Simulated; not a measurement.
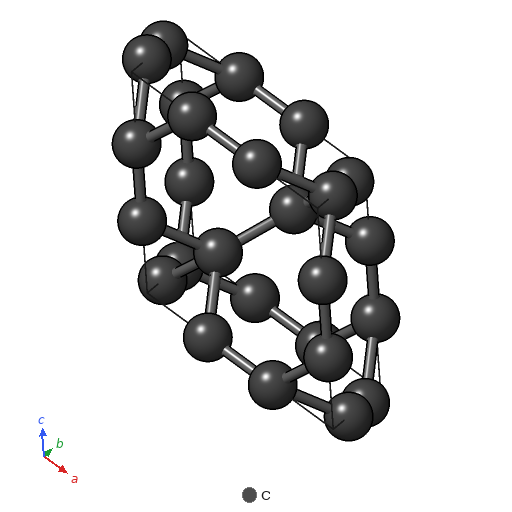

System: C, space group Im-3m (No. 229). The picture shows the cell.

Starting cell:
```xyz
8
Lattice="-2.4291 2.4291 2.4291 2.4291 -2.4291 2.4291 2.4291 2.4291 -2.4291" Properties=species:S:1:pos:R:3 pbc="T T T"
C    -0.7906    0.7906    0.7906
C     1.6385    1.6385    1.6385
C     0.7906   -0.7906    0.7906
C     0.7906    0.7906   -0.7906
C     1.6385   -1.6385    1.6385
C     0.7906    0.7906    0.7906
C    -1.6385    1.6385    1.6385
C     1.6385    1.6385   -1.6385
```

How it was computed, with an electronic-structure code: biaxial strain in the xy plane and strain along z of a crystal, fractional coordinates fixed, by plane-wave density functional theory with PAW datasets, free energies less that of the undisturbed cell. Level: r2SCAN, no spin polarisation.

| setting | value |
| --- | --- |
| wave cutoff | 500 eV |
| k mesh | 8×8×8 |
| occupations | Gaussian |
| smearing width | 0.05 eV |
| k shift | (0, 0, 0) (mesh steps) |
| start | relaxed |

Predict the map of the energy change over strain zz and strain xx = yy. The grid: strain zz −0.03, −0.015, 0, 0.015, 0.03 ; strain xx = yy −0.03, −0.015, 0, 0.015, 0.03.

At the origin the energy is lower than all eight neighbouring grid points, so a minimum lies at or close to the given structure. The energy change is least, 0.00 meV/atom, at strain zz of 0 and strain xx = yy of 0, and largest, 64.57 meV/atom, at strain zz of −0.03 and strain xx = yy of −0.03. Near the origin the softest direction lies along strain zz, turned by about 15° so that strain xx = yy takes the opposite sign; the curvature across the valley is 2.8 times that along it.

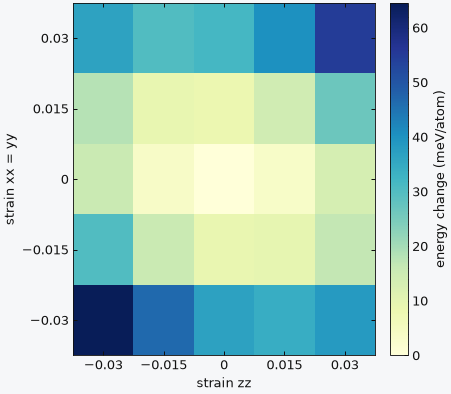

Timing: 25 of the runs behind this (r2SCAN single point; inputs of 8 atoms) took 2.2 to 5.5 s of wall time each (median 4.6 s), on 2 threads of Arm Neoverse V2. Launch command: `dft run input.yaml --threads 2 --pin off --max-ram 5120MiB --backend cpu --events-out ev --progress --plain --runs-dir out`. The hosts were shared, and the program was a development build.
